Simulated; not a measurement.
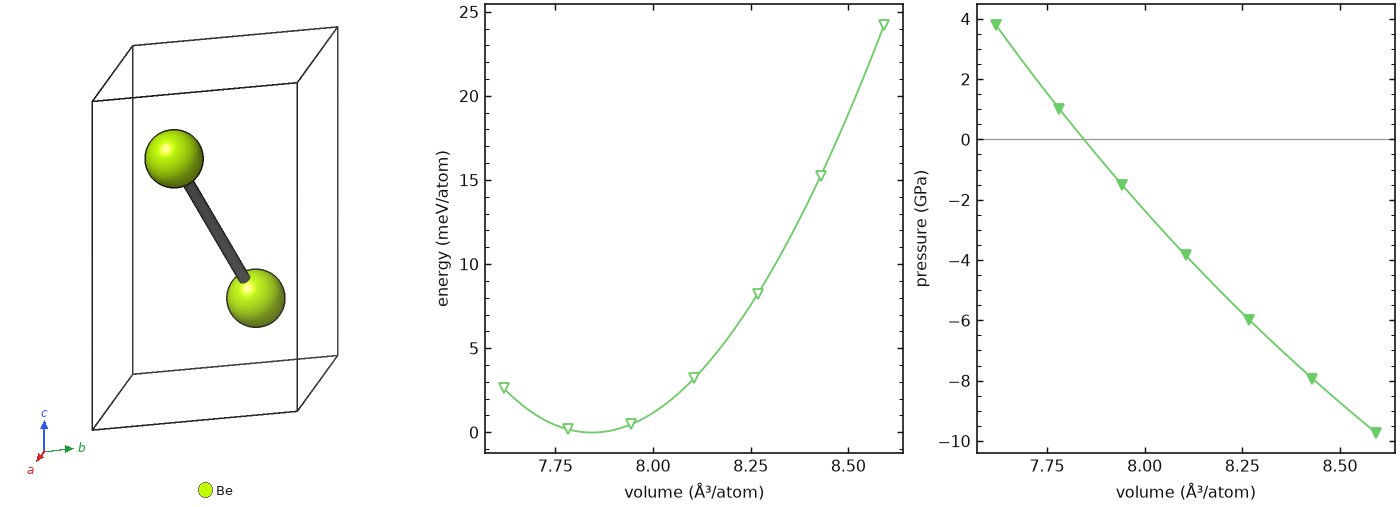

The picture above shows the energy and pressure against volume for Be, space group P6_3/mmc (No. 194). The conventional cell is drawn beside the plot.

Structure:
```
CELL_PARAMETERS angstrom
2.28530 0.00000 0.00000
-1.14265 1.97913 0.00000
0.00000 0.00000 3.58420
ATOMIC_POSITIONS crystal
Be 0.66667 0.33333 0.75000
Be 0.33333 0.66667 0.25000
```

How it was computed, with an electronic-structure code: plane-wave DFT, no spin polarisation; energies at scaled volumes of the given cell, shape and fractions fixed, counted from the fit's minimum, third-order Birch-Murnaghan fit. Level: PBEsol.

k mesh 13×13×8; occupations Fermi–Dirac; smearing width 0.05 eV; potentials built-in PAW; wave cutoff 420 eV; density cutoff 1680 eV.

**What equilibrium volume and bulk modulus follow from the curve?**

A third-order Birch–Murnaghan fit gives V0 = 7.84 Å³/atom, B0 = 124 GPa and B′ = 3.3.

**How does the pressure vary with volume?**

It falls from 3.80 GPa at volume 7.6192 Å³/atom to −9.72 GPa at 8.5918 Å³/atom, and changes sign near 7.85 Å³/atom.

Note: the atomic fractions, and in a volume scan the shape, are frozen while scaling, which makes layered, chain and framework solids too stiff.

Run time: a run of the PBEsol equation of state behind this (2 atoms in its input) took 4.8 s (wall time) on one thread of Intel Xeon at 2.3 GHz. The host was shared with other jobs. The program was a development build.
